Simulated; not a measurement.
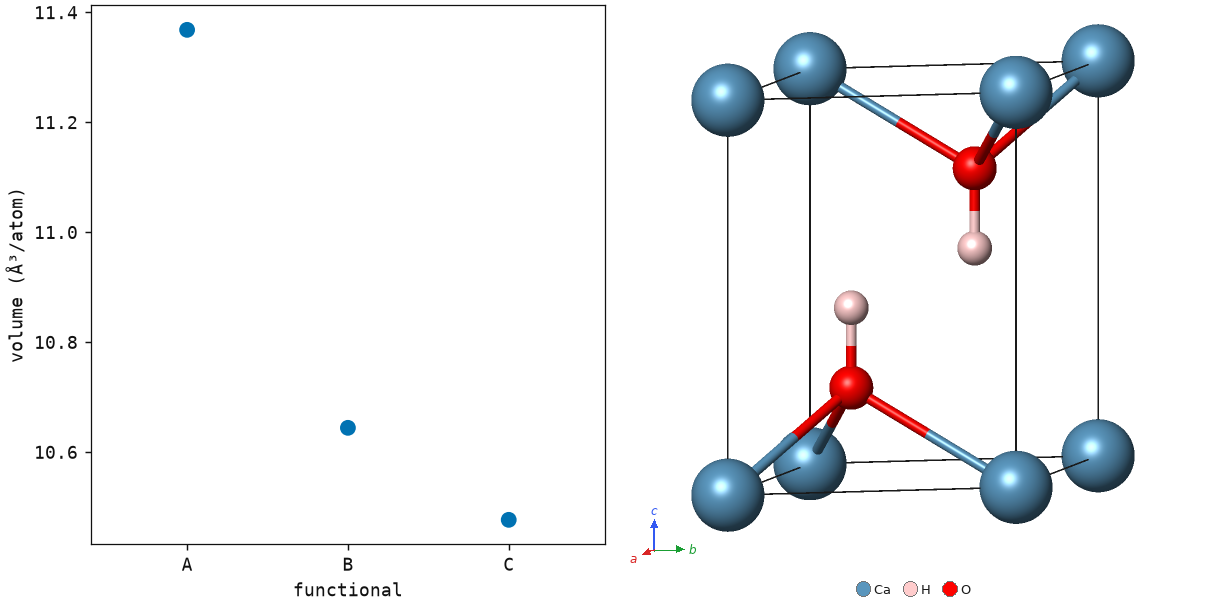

The figure shows the volume by functional for CaH₂O₂, space group P-3m1 (No. 164). The labels are replaced by letters. In alphabetical order the cases are: PBE; PBE+D3(BJ); PBEsol. The conventional cell is drawn beside the plot.

The cell holds 5 atoms.

Calculation: volume and cell lengths of one structure relaxed by several density functionals; plane waves with PAW datasets, Γ-centred k mesh. All runs: no spin polarisation.

- occupations: Gaussian
- smearing width: 0.02 eV

The space group named is that of the starting cell.

Which letter stands for which functional?

A: PBE (11.4 Å³/atom); B: PBE+D3(BJ) (10.6 Å³/atom); C: PBEsol (10.5 Å³/atom).

Timing: 3 of the runs behind this (inputs of 5 atoms) took 5.9 to 11 s of wall time each, on 2 threads of AMD EPYC 7B13 (Zen 3). The hosts were shared, and the program was a development build.
